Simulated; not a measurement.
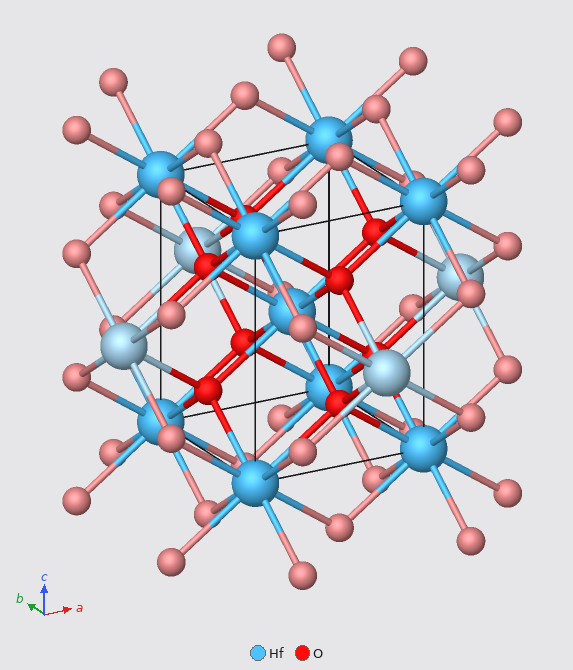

Ball-and-stick drawing of the structure, looking from a general direction. The edges of the conventional unit cell are marked. Atoms of adjacent cells appear where they bond to atoms in the box, in fainter colours. Cell: a = 3.577 Å, b = 3.577 Å, c = 4.920 Å, α = 90.00°, β = 90.00°, γ = 90.00°.

What can be read from this drawing?

- Chemical formula HfO₂.
- Space group: I4/mmm (No. 139). Lattice: body-centred tetragonal.
- The cell comprises 2 formula units: 2 Hf, 4 O.
- Around each Hf lie eight O in a cubic arrangement at about 2.2 Å. The coordination shell of O holds four Hf in a tetrahedral arrangement at about 2.2 Å. Not all metal-metal contacts are counted.
- The bonds build a three-dimensional framework.

Starting structure: a structure as deposited in the Crystallography Open Database. The cell was then strained or its atoms displaced on purpose. The program was used for an electronic-structure calculation on it.

At this level of theory the cell isn't at rest (compressed, at 8 GPa), so its distances can differ from those at equilibrium, the more so the softer the solid.

Timing: the HSE06 single point behind this (3 atoms in its input) took 40 s on 4 threads of Arm Neoverse V1, with a peak memory of 1.1 GiB. Launch command: `dft run input.yaml --threads 4 --pin off --max-ram 4608MiB --backend cpu --events-out ev --progress --plain --runs-dir out`. The host was shared, and the program was a development build.
